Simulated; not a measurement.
## ZrGe47: geometry relaxation (part 2 of 4)

The same run, continued: ZrGe47 (defect cell, 48 atoms in the cell); DFT PBE, scalar-relativistic, plane waves, PAW, spin-polarised; cutoff 420 eV, 2×2×2 k-mesh, Gaussian smearing of 0.05 eV, collinear spins. The structure derives from an entry of the Crystallography Open Database.

### Log, continued
```
SCF iter   1: F=—  HF=-206040.126006 eV  |F-HF|=—  |Δ(HF+E_count)|=         —  Δρ=8.04e-4 (↑6.79e-4 ↓8.04e-4)  dr2=3.15e-3  dr2_m=3.90e-3  M=0.000 μB ∫|m|=0.008 μB  β_m=0.65  ethr=6.18e-6  ⟨swp⟩=5.5  Hψ=17920  notcnv=0  defer=554
preconditioner: auto → Resta (q_TF=auto, 2.560 Å⁻¹)  ε∞=2.9  [insulator: Δε(μ)=0.121 eV  Ē_g=22.190 eV  σ=0.050 eV  W_gap=0.91  n_scr=288 (ndim 8)  ℏωp=30.6 eV  f_vac=0.000  D(μ)=1.37/eV (n_scr^D=0)  ε∞_Penn≈2.9]
spin=Collinear: Resta preconditioning applied to the charge; magnetization (m = ρ↑ − ρ↓) channel mixes plain (no charge-response kernel on spin).
SCF iter   2: F=—  HF=-206040.128657 eV  |F-HF|=—  |Δ(HF+E_count)|=   2.65e-3  Δρ=3.00e-4 (↑2.55e-4 ↓3.00e-4)  dr2=7.44e-4  dr2_m=5.06e-4  M=0.000 μB ∫|m|=0.004 μB  β_m=0.62  ethr=4.71e-7  ⟨swp⟩=2.0  Hψ=10896  notcnv=0  defer=571
SCF iter   3: F=—  HF=-206040.129030 eV  |F-HF|=—  |Δ(HF+E_count)|=   3.73e-4  Δρ=9.22e-5 (↑7.95e-5 ↓9.22e-5)  dr2=3.46e-4  dr2_m=3.85e-5  M=0.000 μB ∫|m|=0.002 μB  β_m=0.62  ethr=1.11e-7  ⟨swp⟩=2.0  Hψ=9944  notcnv=0  defer=568
SCF iter   4: F=—  HF=-206040.129019 eV  |F-HF|=—  |Δ(HF+E_count)|=   1.14e-5  Δρ=1.52e-5 (↑1.52e-5 ↓1.37e-5)  dr2=1.03e-5  dr2_m=2.21e-7  M=0.000 μB ∫|m|=0.001 μB  β_m=0.68  ethr=5.16e-8  ⟨swp⟩=2.0  Hψ=7018  notcnv=0  defer=572
SCF iter   5: F=—  HF=-206040.129019 eV  |F-HF|=—  |Δ(HF+E_count)|=   3.64e-7  Δρ=6.18e-6 (↑6.18e-6 ↓5.71e-6)  dr2=2.94e-6  dr2_m=5.79e-8  M=0.000 μB ∫|m|=0.000 μB  β_m=0.67  ethr=1.53e-9  ⟨swp⟩=2.0  Hψ=11690  notcnv=0  defer=573
SCF iter   6: F=—  HF=-206040.129019 eV  |F-HF|=—  |Δ(HF+E_count)|=   1.04e-7  Δρ=2.13e-6 (↑2.13e-6 ↓1.97e-6)  dr2=2.83e-7  dr2_m=9.27e-9  M=0.000 μB ∫|m|=0.000 μB  β_m=0.69  ethr=4.39e-10  ⟨swp⟩=2.0  Hψ=7072  notcnv=0  defer=573
SCF iter   7: F=-206040.129019 eV  HF=-206040.129019 eV  |F-HF|=2.63e-8  |Δ(HF+E_count)|=   3.60e-8  Δρ=7.29e-7 (↑7.29e-7 ↓7.00e-7)  dr2=3.66e-8  dr2_m=4.37e-10  M=0.000 μB ∫|m|=0.000 μB  ethr=1.49e-11  ⟨swp⟩=1.6  Hψ=17885  notcnv=0
the starting moments were not kept: the SCF closed with an absolute magnetisation of 5.1e-5 μB, where they sum to 2.5 μB in size (5 sites). That is at most 0.1 of that sum. Measured as dr2_m measures the in/out step, that magnetisation stands 3.1e-11 eV from none, at or under the dr2_threshold of 1.0e-7 eV: it is no larger than a step whose dr2_m would equal this threshold.
SCF 12 converged in 7 iterations: F = -206040.129019 eV  dr2 = 3.66e-8
relax step  12: F+E_penalty+E_count = -206040.12901885 eV  Δ(F+E_penalty+E_count) = -3.806e-3 eV  max|allowed force component| = 3.078e-2 eV/Å  Δτ_max = 0.0205 Å  (7 SCF iters, accepted)
```

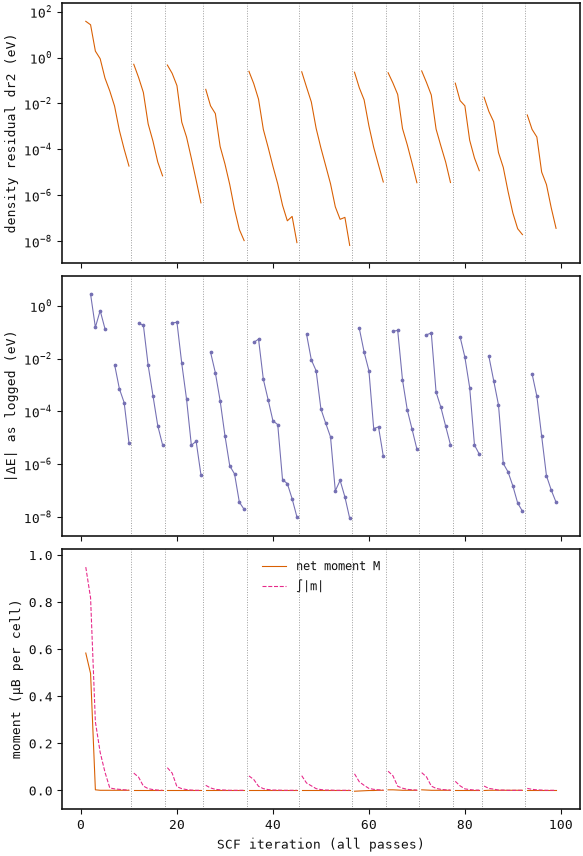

Fig. 1: Convergence of the self-consistent field: density residual dr2, size of the energy change and magnetic moment against the SCF iteration. The dotted lines part the SCF passes of the relaxation: geometry steps, rejected trials and re-solves on a re-selected basis. The 12 passes take 6 to 11 iterations each, 99 in all. The net moment goes from 0.6 to 0.0 μB per cell, and ∫|m| falls to zero.

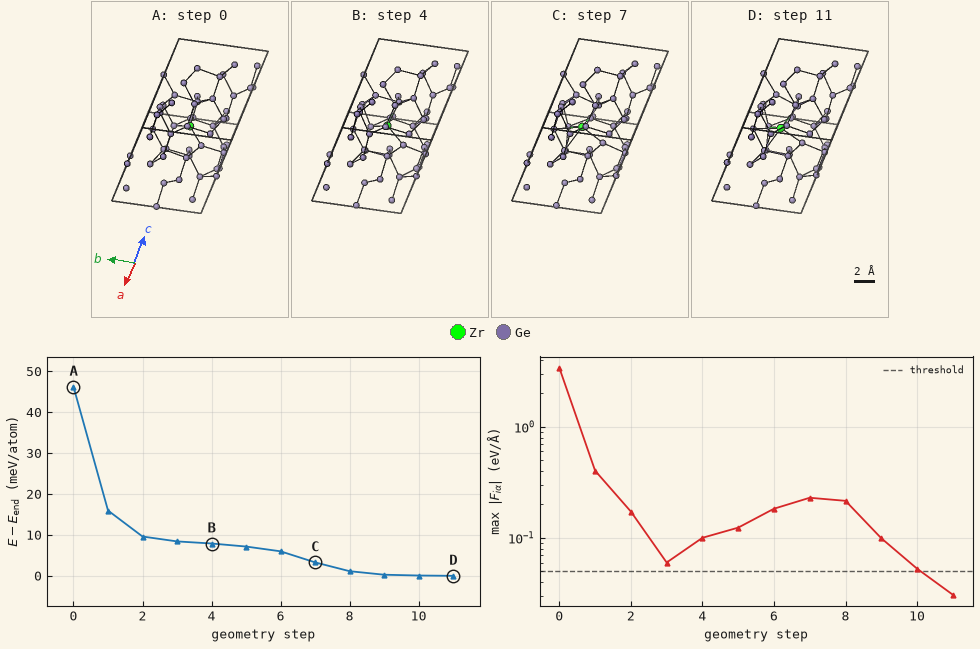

Fig. 2: Frames of the relaxation (ball-and-stick view of the cell of the calculation (origin shifted), seen at an oblique angle) above the curves, on which the letters mark them (the first geometry is step 0 here and step 1 in the log).

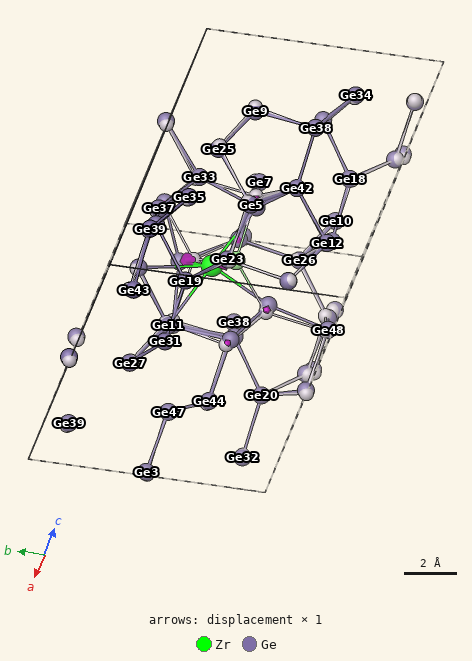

Fig. 3: Start (faint) and end (solid) with the displacements as pink arrows, at true length (ball-and-stick view of the cell of the calculation (origin shifted), seen at an oblique angle). The energy falls by 46.2 meV per atom in 11 geometry steps. The largest force component goes from 3.4 to 0.031 eV/Å. The largest move is that of Zr1, 0.98 Å. Largest moves by element: Zr 0.98 Å, Ge 0.92 Å. The cell doesn't change. Distances before and after: Ge17–Ge43 3.589 → 2.552 Å, Zr1–Ge41 3.982 → 3.058 Å, Zr1–Ge11 3.660 → 2.978 Å, Zr1–Ge36 2.371 → 2.707 Å. New near contacts form: Ge17–Ge43 (3.59 → 2.55 Å), Zr1–Ge41 (3.98 → 3.06 Å). Among the angles that change: Ge36–Zr1–Ge45 130.8° → 87.9°, Ge17–Zr1–Ge23 132.4° → 162.8°, Zr1–Ge36–Ge48 137.6° → 166.9°. (Atoms are counted from 1 in the order of the input.)

```
SCF converged after 7 iterations
Magnetization: 0.0000 μB (335.0000 up, 335.0000 down)
Absolute magnetization: 0.0001 μB (∫|ρ↑−ρ↓|, with the PAW one-centre terms)
Spin contamination: 0.0000 ħ² per cell (⟨S²⟩ above its minimum at these occupations)
Per-site moments (μB) at R_I (Å): [(-4.251901165428732e-6, 1.1167066890049768), (5.271263190905505e-8, 1.0220057113810959), (-3.398625729325295e-8, 1.0204536425858717), (-1.830965425599004e-7, 1.0285009267917262), (8.222594705742212e-7, 1.0255149751765125), (2.0133802074051606e-7, 1.0256701040158853), (3.130307381354167e-7, 1.0282246137908122), (1.857019496635906e-7, 1.0296550573663212), (4.048247289130215e-7, 1.0170758440452041), (1.0330262743979336e-7, 1.0290144163637522), (2.0411142171366132e-7, 1.0260611058317433), (1.0689698684630191e-7, 1.020857797195642), (-1.4749586795914292e-8, 1.0198058696345722), (2.9292197624378177e-7, 1.0248316183332167), (6.594555664783027e-8, 1.0294865210965702), (2.9803146267356294e-8, 1.0250926198352892), (9.812378857459998e-7, 1.043889110980734), (3.858651685573555e-8, 1.0275573825265552), (-1.3612722005809073e-7, 1.0198058696345722), (-2.1302737368076676e-8, 1.0285009267917262), (1.5618051762079089e-10, 1.027945725033648), (-9.834510456624664e-8, 1.0296550573663212), (-1.9798673412477303e-7, 1.0255149751765125), (1.354030993983817e-7, 1.0220057113810959), (-2.208753892716066e-7, 1.0343245486476447), (7.501181992218206e-8, 1.027945725033648), (1.6459781268265282e-7, 1.0306532405109676), (-3.4657113411280835e-8, 1.0268957113718278), (5.786791971137696e-7, 1.0248316183332167), (8.814901825729341e-8, 1.0281774267609698), (-1.4782214882445365e-8, 1.0170758440452041), (-6.187821733245463e-8, 1.0311138291797413), (1.7504826881158034e-7, 1.0294865210965702), (-1.3979235015457528e-9, 1.028815231297866), (-7.224324750414357e-8, 1.0244796061143389), (1.7264938249087654e-7, 1.0388981656501446), (1.1250297547231744e-7, 1.0345308048714033), (6.734480940072882e-8, 1.0293559714865805), (8.168166065878195e-8, 1.0283674611148705), (4.2781991586280584e-8, 1.0370697409891325), (9.047809970353238e-8, 1.0313590259559888), (-5.289591521575785e-7, 1.020857797195642), (-5.681497681360084e-7, 1.0369195042084376), (1.596599041453428e-7, 1.0329052606218039), (5.331370417778519e-7, 1.0401438673646977), (-3.127913732608023e-8, 1.0246766105587581), (-1.588791477334438e-7, 1.0255317177170815), (1.0278334473859646e-6, 1.0303129276506782)]
Free energy (F): -206040.129019 eV
Harris-Foulkes:  -206040.129019 eV  (|F-HF|=2.63e-8)
Internal energy: -206040.127277 eV  (E = F + TS)
E sigma→0 (E₀):  -206040.128148 eV
Entropy (-TS):   -0.001741 eV (-0.036 meV/atom)
Fermi energy:    9.903689 eV
--- Per-component energies (eV) ---
  E_band       = -6214.460307
  E_kinetic    = 5561.247000
  E_local      = -109019.119430  (includes V_loc(G=0)·N_el)
  E_nonlocal   = 19708.663462
  E_hartree    = 47734.618394
  E_xc         = -3716.970380
  E_vxc        = -3231.426411  (∫ρ·V_xc dr)
  E_paw        = -97841.964845  (= ΣΔE_a)
  E_vpaw       = -14703.078149  (= ΣTr[D̂ρ^β])
  E_aug_tail   = 0.014484  (compensation charges beyond the density's cutoff)
  E_ewald      = -68466.615962
  E_smearing   = -0.001741  (= −TS)
  E_closure    = -0.000000  (closes the sum)
  Σ components = -206040.129019   (vs F -206040.129019, Δ=0.00e0)
--- Forces (eV/Å), atoms counted from 1 ---
  atom   1  Zr     0.03078298    -0.00598090    -0.00729242
  atom   2  Ge    -0.00344731     0.00030707     0.00126369
  atom   3  Ge    -0.00442635    -0.00427757    -0.00704236
  atom   4  Ge    -0.00398463    -0.00513464    -0.00910048
  atom   5  Ge     0.01384800    -0.00087279    -0.00132180
  atom   6  Ge     0.00348661     0.00000285     0.00008160
  atom   7  Ge     0.00120802     0.00398428     0.00366560
  atom   8  Ge    -0.00475728    -0.00263011    -0.00552606
  atom   9  Ge    -0.00131831    -0.00072910     0.00691522
  atom  10  Ge    -0.00000558    -0.00300299    -0.00262153
  atom  11  Ge     0.00129048     0.00406707    -0.00359534
  atom  12  Ge     0.00776591     0.00048543    -0.00374327
  atom  13  Ge     0.00152099     0.00408347     0.00014550
  atom  14  Ge    -0.00028967     0.00154567     0.00403096
  atom  15  Ge    -0.01358912    -0.00705863    -0.00631071
  atom  16  Ge    -0.00079184    -0.00063325     0.00319995
  atom  17  Ge    -0.01288738     0.02447453     0.00242102
  atom  18  Ge    -0.00387954    -0.00386869     0.00302174
  atom  19  Ge    -0.00691409    -0.00259097     0.00117624
  atom  20  Ge     0.01229391     0.00512839    -0.00513792
  atom  21  Ge     0.00414826    -0.00911435     0.00908658
  atom  22  Ge    -0.00092335    -0.00461638     0.00597846
  atom  23  Ge    -0.00213297     0.00500825     0.00353343
  atom  24  Ge     0.00115614     0.00106912    -0.00569288
  atom  25  Ge    -0.00397712     0.00317421    -0.00022048
  atom  26  Ge    -0.00748698    -0.00174616    -0.00205019
  atom  27  Ge    -0.00217374    -0.00387507    -0.00154959
  atom  28  Ge    -0.01150117    -0.00235571    -0.00371728
  atom  29  Ge     0.00096316    -0.01217391    -0.00825318
  atom  30  Ge     0.00647098     0.01229635    -0.00079548
  atom  31  Ge    -0.00574762     0.00691839     0.00693926
  atom  32  Ge    -0.00078582    -0.01223005     0.00256988
  atom  33  Ge     0.01147964    -0.00595497    -0.00304025
  atom  34  Ge    -0.00429608     0.00099964    -0.00012749
  atom  35  Ge     0.00425939    -0.00008436    -0.00238869
  atom  36  Ge    -0.01159232     0.00415748     0.00635924
  atom  37  Ge     0.00060200     0.01178601    -0.00513967
  atom  38  Ge     0.00456716    -0.00178607    -0.00746705
  atom  39  Ge    -0.00971197    -0.00659399    -0.00503963
  atom  40  Ge     0.00465027     0.01070904    -0.00064492
  atom  41  Ge     0.01421556    -0.00110070     0.00682470
  atom  42  Ge     0.00821326    -0.00143734     0.00035273
  atom  43  Ge     0.00610582     0.01605972     0.01751538
  atom  44  Ge    -0.00294921    -0.01016315    -0.00697291
  atom  45  Ge    -0.01022497     0.01315849     0.02078299
  atom  46  Ge     0.00126383    -0.01038578     0.00080126
  atom  47  Ge    -0.00014464    -0.00146388    -0.00159569
  atom  48  Ge    -0.01035718    -0.00752832    -0.00025559
  max |Σ_I F_I| component: 2.56e-5 eV/Å
--- Relaxed structure (12 steps of the walk, 12 accepted, 0 SCFs on fresh bases) ---
  F+E_penalty+E_count = -206040.12901885 eV   max|allowed force component| = 3.078e-2 eV/Å
  atoms:
    - { symbol: Zr, position: [0.12047776883454808, 0.12330167578730371, 0.10209297852307489] }
    - { symbol: Ge, position: [0.5488360599668893, 0.5451134214452353, 0.09468234119915617] }
    - { symbol: Ge, position: [0.5286885173169699, 0.04475478705872946, 0.5760219257844694] }
    - { symbol: Ge, position: [0.0464059877230891, 0.5441375523467307, 0.5945371181034532] }
    - { symbol: Ge, position: [0.6576457054742099, 0.07136996904766296, -0.013361588625107668] }
    - { symbol: Ge, position: [0.17064299740550568, 0.5736889136929924, -0.00011757243170334997] }
    - { symbol: Ge, position: [0.1443877494837986, 0.0702421012907295, 0.4831369979901293] }
    - { symbol: Ge, position: [0.679208128530078, 0.5841681230803438, 0.5085840582819638] }
    - { symbol: Ge, position: [0.7149712493188236, 0.20573982471333171, 0.4102692825556559] }
    - { symbol: Ge, position: [0.19862779610994555, 0.7025903615638218, 0.41521430270070064] }
    - { symbol: Ge, position: [0.20298330448549662, 0.20053150740482018, 0.906076050383701] }
    - { symbol: Ge, position: [0.6967785201799453, 0.7032541022612552, 0.9083371274347545] }
    - { symbol: Ge, position: [0.824933177546165, 0.4162839928877638, -0.007232009543571394] }
    - { symbol: Ge, position: [0.3247306018264184, 0.9151939463955817, -0.0007766085260820232] }
    - { symbol: Ge, position: [0.31776840407740803, 0.41446363217359705, 0.4923747252707089] }
    - { symbol: Ge, position: [0.8258816567433914, 0.9197660941958739, 0.5051611538707845] }
    - { symbol: Ge, position: [0.41162395803151175, 0.2579639122488277, 0.3409704162688839] }
    - { symbol: Ge, position: [0.8162518784195343, 0.7177218597630257, 0.27651609526523924] }
    - { symbol: Ge, position: [0.796667545455803, 0.20680418915300947, 0.7602861107764665] }
    - { symbol: Ge, position: [0.31551701948892485, 0.7119559505181118, 0.7714225348117512] }
    - { symbol: Ge, position: [0.3118146499372855, 0.0573549852067052, 0.3814267678279669] }
    - { symbol: Ge, position: [0.8433685804209479, 0.5681396485145287, 0.40232029078023723] }
    - { symbol: Ge, position: [0.8387240543721212, 0.07384725833443616, 0.903875128954694] }
    - { symbol: Ge, position: [0.344524972392703, 0.5691658985038522, 0.9073423492044699] }
    - { symbol: Ge, position: [0.6982712843734273, 0.29139428541984264, 0.2252424740355461] }
    - { symbol: Ge, position: [0.18735617261249723, 0.7821021063001037, 0.22802046560217257] }
    - { symbol: Ge, position: [0.19014667129412977, 0.2915964444245599, 0.7247238866020919] }
    - { symbol: Ge, position: [0.6966116348113586, 0.7958416974425974, 0.7342424037323579] }
    - { symbol: Ge, position: [0.41701038981330596, 0.1802526711205368, 0.08766137545025116] }
    - { symbol: Ge, position: [0.9115905283308707, 0.685589140600202, 0.09548878803667941] }
    - { symbol: Ge, position: [0.917110566486383, 0.1877300984085451, 0.6049441052719385] }
    - { symbol: Ge, position: [0.41728501649843186, 0.6853231860341198, 0.596615660004557] }
    - { symbol: Ge, position: [0.04847916594149913, 0.3188978080139544, 0.39109381166192647] }
    - { symbol: Ge, position: [0.5557838017497276, 0.8323710996815041, 0.3998394274160813] }
    - { symbol: Ge, position: [0.5586451287943319, 0.3312748449370659, 0.9007357184602833] }
    - { symbol: Ge, position: [0.05833425455642339, 0.8337493335657015, 0.9249125549031915] }
    - { symbol: Ge, position: [0.027117372235492834, 0.43044190736447707, 0.22494421253658137] }
    - { symbol: Ge, position: [0.5366504864913274, 0.9396545208189964, 0.23129722782162965] }
    - { symbol: Ge, position: [0.5283082994281669, 0.4343665880544505, 0.7273697111779032] }
    - { symbol: Ge, position: [0.02395260569622089, 0.9281219397591464, 0.7363661289675586] }
    - { symbol: Ge, position: [0.18929638577583505, 0.4120250380872471, 0.1102757911683423] }
    - { symbol: Ge, position: [0.6831726292388434, 0.9139552279897966, 0.10004318885113739] }
    - { symbol: Ge, position: [0.6716605111745507, 0.3998346985374604, 0.5914967203381271] }
    - { symbol: Ge, position: [0.17265894099402174, 0.9129685235119418, 0.6014664477238891] }
    - { symbol: Ge, position: [0.9589076700808241, 0.04194054096373512, 0.22747387215070092] }
    - { symbol: Ge, position: [0.46382879206183025, 0.5574068387292632, 0.2769636378683513] }
    - { symbol: Ge, position: [0.4478417272529569, 0.055178432365529745, 0.7621459213044377] }
    - { symbol: Ge, position: [0.9566428460660308, 0.5556873192809538, 0.7757227575524673] }
```

The run behind this (48 atoms in its input) took 16 min of wall time on 8 threads of Arm Neoverse V2, with a peak memory of 12 GiB. Launch command: `dft run input.yaml --threads 8 --pin off --max-ram 16384MiB --backend cpu --events-out ev --progress --plain --runs-dir out`. The host was shared, so the time is rough. The program was a development build.
